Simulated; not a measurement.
The compound is CaCuSb (space group P6_3/mmc, No. 194), taken as the end point of a relaxation with DFT PBE, scalar-relativistic, plane waves, PAW.

```cif
data_structure
_symmetry_space_group_name_H-M 'P6_3/mmc'
_symmetry_Int_Tables_number 194
_cell_length_a 4.4694
_cell_length_b 4.4694
_cell_length_c 8.2323
_cell_angle_alpha 90.000
_cell_angle_beta 90.000
_cell_angle_gamma 120.000
_cell_volume 142.41
loop_
_atom_site_label
_atom_site_type_symbol
_atom_site_symmetry_multiplicity
_atom_site_Wyckoff_symbol
_atom_site_fract_x
_atom_site_fract_y
_atom_site_fract_z
_atom_site_occupancy
Ca1 Ca 2 a 0.00000 0.00000 0.00000 1
Cu1 Cu 2 c 0.33333 0.66667 0.25000 1
Sb1 Sb 2 d 0.33333 0.66667 0.75000 1
```

Bonds are taken as Cu–Sb below 2.9 Å; Ca is left out of the net, as the electropositive filling of the structure. The graph is simplified in the usual way: terminal and isolated atoms are pruned, two-connected atoms become edges.

Derive the underlying net.

The result is a uninodal 3-connected, two-periodic (layers) net: Cu and Sb are 3-connected nodes. It is the hcb net, known from graphene. The layers lie parallel to (001).

```
     node  links  point symbol  coordination sequence
Cu and Sb      3            6³            3 6 9 12 15
```

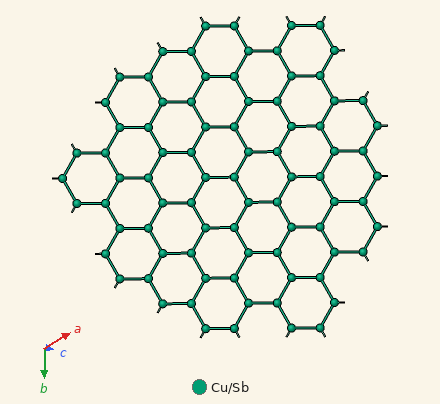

Nodes are coloured by topological kind. One layer is drawn. Short stubs are edges that leave the cut-out.

The PBE cell relaxation behind this (6 atoms in its input) needed 97 s of wall time on one thread of Arm Neoverse V2. Command: `dft run input.yaml --threads 1 --pin off --max-ram 2560MiB --backend cpu --events-out ev --progress --plain --runs-dir out`. The host was shared with other jobs. The program was a development build.
